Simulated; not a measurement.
System: TePb.

Input

```
crystal:
  lattice:
    - [0.0, 3.227, 3.227]
    - [3.227, 0.0, 3.227]
    - [3.227, 3.227, 0.0]
  atoms:
    - { symbol: Te, position: [0.5, 0.5, 0.5] }
    - { symbol: Pb, position: [0.0, 0.0, 0.0] }
basis:
  ecutwfc: 420
kpoints:
  mp_grid: { grid: [8, 8, 8] }
hamiltonian:
  xc: pbe
scf:
  occupations: { method: gaussian, width: 0.02 }
output:
  forces: true
  stress: true
  eigenvalues: true
  write_density: true
  write_potential: true
  elf: true
  volumetric_format: npy
relax:
  adjacent_minimum: "off"
  f_tol: 0.005
  max_steps: 80
  cell: { stress_tol: 0.05 }
```

Command:

```sh
dft run input.yaml --threads 4 --pin off --max-ram 9216MiB --backend cpu --events-out ev --progress --plain --runs-dir out
```

Below, planes, directions and counts refer to the conventional cell (a = 6.57 Å, b = 6.57 Å, c = 6.57 Å, α = 90.00°, β = 90.00°, γ = 90.00°).

The fields are those of the relaxed geometry.

Space group Fm-3m.

All numbers below come from DFT PBE, scalar-relativistic, plane waves, PAW.

What can the converged valence pseudo-density and electron localisation function tell about the bonding?

Te–Pb (3.28 Å): ρ at the midpoint is about 0.18 e/Å³; the ELF peaks at about 0.65 in the valence shell of Te, 1.3 Å from its nucleus, and drops to about 0.25 between the two atoms.

Does the calculation make it a metal, or give it a gap?

It is gapped, with a Kohn–Sham gap of 0.83 eV at the computed k-points, an upper bound to the gap of this method.

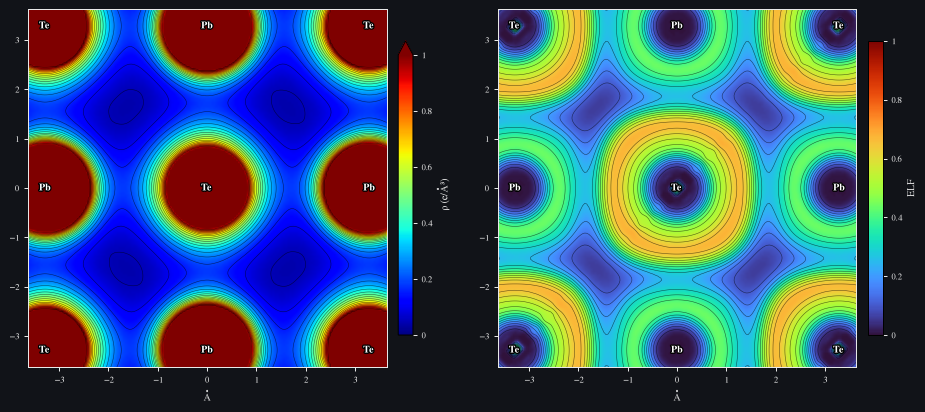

Computed valence pseudo-density and electron localisation function on the (010) plane of the conventional cell, in this order. 

In a PAW calculation such maps are meaningful between the atoms, not at the nuclei.

A run of the PBE cell relaxation behind this (2 atoms in its input) took 3.6 s on 4 threads of Intel Xeon at 2.6 GHz (Ice Lake), with a peak memory of 0.44 GiB. The host was shared, and the program was a development build.
